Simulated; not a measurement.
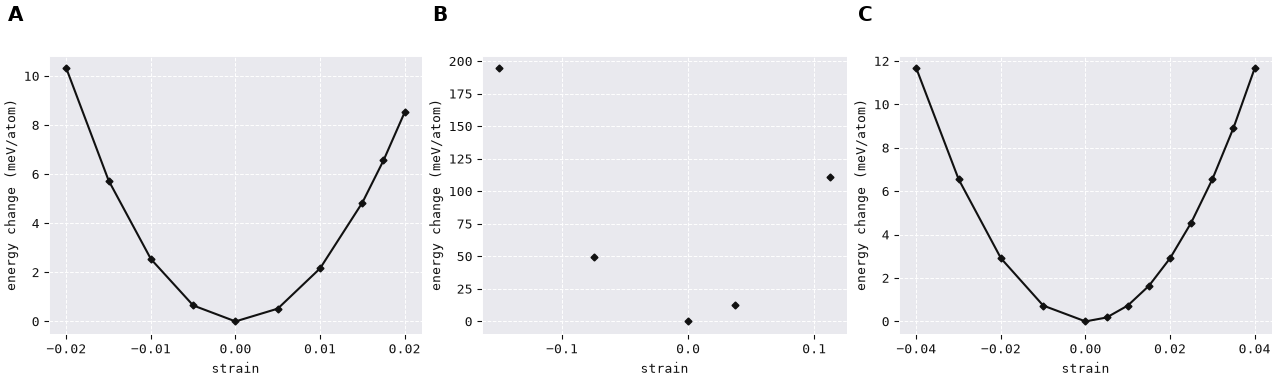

Each panel shows the energy change against strain for one of these solids: AlGaN₂, P-4m2 (No. 115), 10.9 Å³/atom, strain pattern [0, 0, 0, 1, 0, 0]; Ir, P6_3/mmc (No. 194), 14.6 Å³/atom, strain pattern [0, 0, 0, 0, 0, 1]; SnSe, P4/nmm (No. 129), 50.5 Å³/atom, strain pattern [1, 1, 0, 0, 0, 0].

Computed with an electronic-structure code: homogeneous strain of a crystal along one Voigt pattern with engineering shear, fractional coordinates fixed, by plane-wave density functional theory with PAW datasets, free energies less that of the undisturbed cell, pressure positive in compression; scalar-relativistic. Level: r2SCAN, no spin polarisation.

Q: Match the panels to the solids.

A: A is SnSe (energy change from 0.00 meV/atom to 10.31 meV/atom); B is Ir (energy change from 0 meV/atom to 194 meV/atom); C is AlGaN₂ (energy change from 0.00 meV/atom to 11.66 meV/atom).

For AlGaN₂, limits of the calculation: reference crystal is not relaxed.

For Ir, limits of the calculation: reference crystal is not relaxed.

For SnSe, limits of the calculation: reference crystal is not relaxed.

Cost: 24 of the runs behind this (r2SCAN single point; inputs of 2 to 4 atoms) took 13 to 80 s of wall time each (median 21 s), on one thread of various AMD EPYC and Intel Xeon processors. The hosts were shared, so the times are rough. The program was a development build.
